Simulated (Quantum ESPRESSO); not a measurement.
## A series of single points on Mg

System: Mg (P6/mmm, 1 atom in the cell).
Method: Kohn-Sham DFT of a periodic cell, PBE, SSSP 1.3 efficiency PBE, no spin polarisation (Quantum ESPRESSO 7.5).

The 7 runs differ only in the geometry, by an even scaling of the cell at fixed fractional positions. The structure derives from a Materials Project entry.

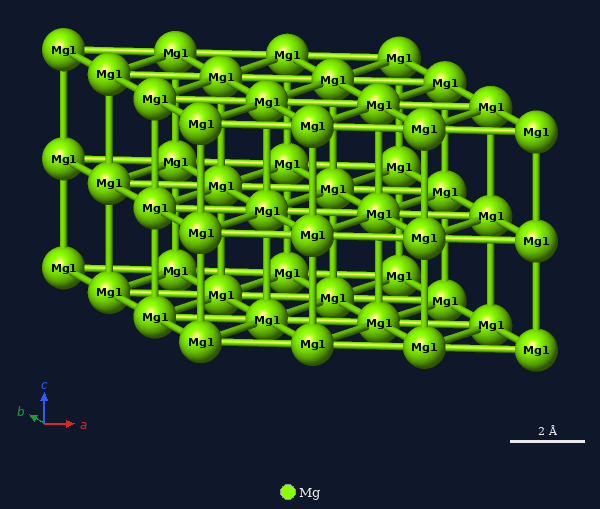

Figure 1. The structure of run 4 (ball-and-stick view of the cell of the calculation, repeated 3 × 3 × 2, seen slightly off an axis; atoms are numbered from 1 in the order of the input). An atom can appear more than once, as a periodic image.

## Input of run 4
```
&CONTROL
  calculation = 'scf'
  prefix = 'pwscf'
  outdir = './tmp'
  pseudo_dir = './pseudo'
  tprnfor = .true.
  tstress = .true.
  disk_io = 'nowf'
/
&SYSTEM
  ibrav = 0
  nat = 1
  ntyp = 1
  ecutwfc = 55
  ecutrho = 440
  nbnd = 6
  occupations = 'smearing'
  smearing = 'fd'
  degauss = 0.00367493
/
&ELECTRONS
  conv_thr = 2d-10
  electron_maxstep = 120
  mixing_beta = 0.5
/
ATOMIC_SPECIES
Mg    24.3050 Mg.pbe-n-kjpaw_psl.0.3.0.UPF
CELL_PARAMETERS angstrom
   3.0502998005    0.0000000000    0.0000000000
  -1.5251499003    2.6416371164    0.0000000000
   0.0000000000    0.0000000000    3.0448375700
ATOMIC_POSITIONS crystal
Mg     0.0000000000    0.0000000000    0.0000000000
K_POINTS automatic
10 10 9 0 0 0
```

Command:
```bash
OMP_NUM_THREADS=1 pw.x -in pw.in > pw.out
```

Run 5 differs from it as follows:
```diff
-   3.0502998005    0.0000000000    0.0000000000
-  -1.5251499003    2.6416371164    0.0000000000
-   0.0000000000    0.0000000000    3.0448375700
+   3.0705010501    0.0000000000    0.0000000000
+  -1.5352505251    2.6591319118    0.0000000000
+   0.0000000000    0.0000000000    3.0650026449
```

## Results, with one run withheld

```tsv
run	volume per atom (Å³)	free energy per atom, from the lowest run given (meV)	pressure (GPa)
1	23.063	23.49	3.40
2	23.553	14.36	2.57
3	24.044	7.66	1.82
4	24.535	3.16	1.13
5	25.025	?	?
6	25.516	0.00	−0.06
7	26.007	0.98	−0.57
```

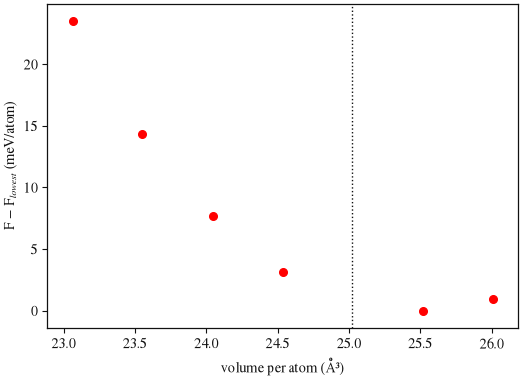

Figure 2. Free energy per atom of the runs given; the dotted line marks run 5.

Estimate the energy of run 5 from the others.

A cubic polynomial in V^(−2/3) (the Birch–Murnaghan form), fitted to the 6 runs given, misses them by under 0.01 meV per atom. With x = V^(−2/3) − 0.11882 Å⁻², it reads F = 4.0629 + 2481.9 x + 3.7819e+05 x² + 3318.4 x³ (meV per atom). At run 5 it gives 0.67 meV per atom, and the run itself gives 0.67. The slope of the fit gives a pressure −dF/dV of 0.51 GPa there, and the run prints 0.51 GPa. The fit has its minimum at 25.463 Å³ per atom, where V d²F/dV² gives 28.2 GPa. Cell shape and fractional positions are held, so this is the stiffness under even scaling; the relaxed bulk modulus wasn't computed.

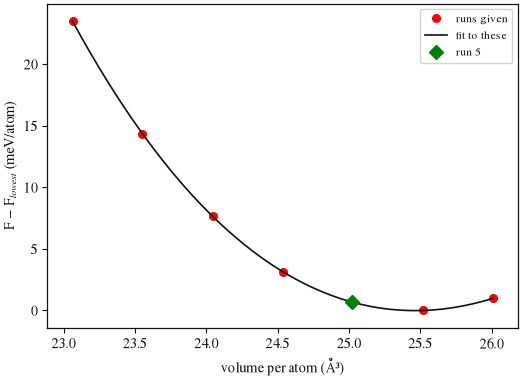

Figure 3. The fit and the withheld run.

## Some lines of the output (run 5)
```
[...]
     unit-cell volume          =     168.8794 (a.u.)^3
     number of k points=    70  Fermi-Dirac smearing, width (Ry)=  0.0037
     total energy              =     -33.60066980 Ry
     total energy              =     -33.60062637 Ry
     total energy              =     -33.60065419 Ry
     total energy              =     -33.60072393 Ry
     total energy              =     -33.60072245 Ry
     total energy              =     -33.60072243 Ry
     total energy              =     -33.60072248 Ry
     the Fermi energy is     3.0171 ev
!    total energy              =     -33.60072247 Ry
     The total energy is F=E-TS. E is the sum of the following terms:
     Computing stress (Cartesian axis) and pressure
          total   stress  (Ry/bohr**3)                   (kbar)     P=        5.07
```

Timing: 7 timed runs behind this (PBE single point) needed 5.7 to 7.4 s of wall time each (median 6.4 s), on one thread of Intel Xeon Platinum 8375C (Ice Lake). The hosts were shared with other jobs, which can slow a run.
